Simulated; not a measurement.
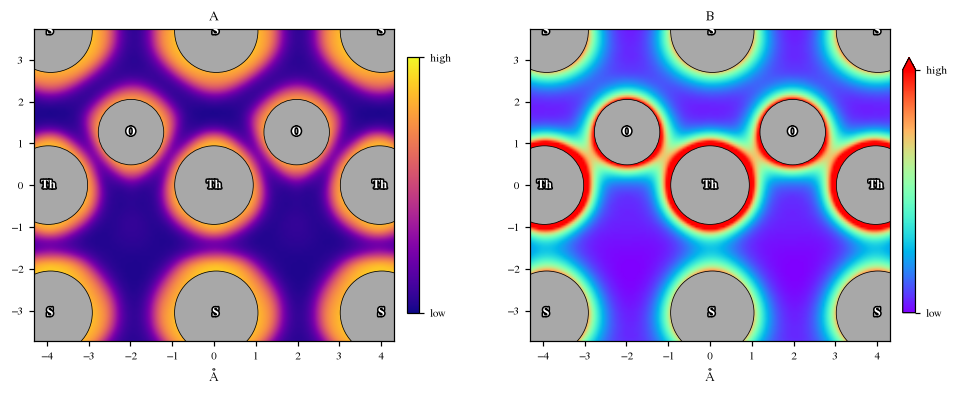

ThSO: 2 fields on the (100) plane of the conventional cell, with unlabelled colour scales. Grey discs cover the atomic cores.

Space group P1; changed on purpose from its base cell (atoms moved at random by about 0.05 A); not relaxed (largest force 0.6 eV/Å); computed pressure about 2 GPa in this cell.

Level of theory: Kohn-Sham DFT of a periodic cell, PBE, built-in PAW.

```
CELL_PARAMETERS angstrom
3.96300 0.00000 0.00000
0.00000 3.96300 0.00000
0.00000 0.00000 6.74600
ATOMIC_POSITIONS crystal
Th 0.50090 0.00120 0.80563
Th 0.99564 0.49372 0.20628
S 0.50482 0.01504 0.35307
S 0.00659 0.49651 0.64226
O 0.49246 0.50041 0.99356
O 0.00767 0.99224 0.00214
```

### Match the panels to the quantities (electron localisation function and valence pseudo-density).

Panel A: electron localisation function. Panel B: valence pseudo-density. From the grid: Th–O (2.36 Å): the density is about 0.6 e/Å³ at the midpoint, with its minimum of 0.53 e/Å³ about 1.3 Å from Th; the ELF is about 0.35 at the midpoint (no shared electron pair shows on this line).

The PBE single point behind this (6 atoms in its input) needed 19 s of wall time on 2 threads of Intel Xeon Platinum 8375C (Ice Lake), with a peak memory of 0.59 GiB. Command: `dft run input.yaml --threads 2 --pin off --max-ram 5120MiB --backend cpu --events-out ev --progress --plain --runs-dir out`. The host was shared with other jobs. The program was a development build.
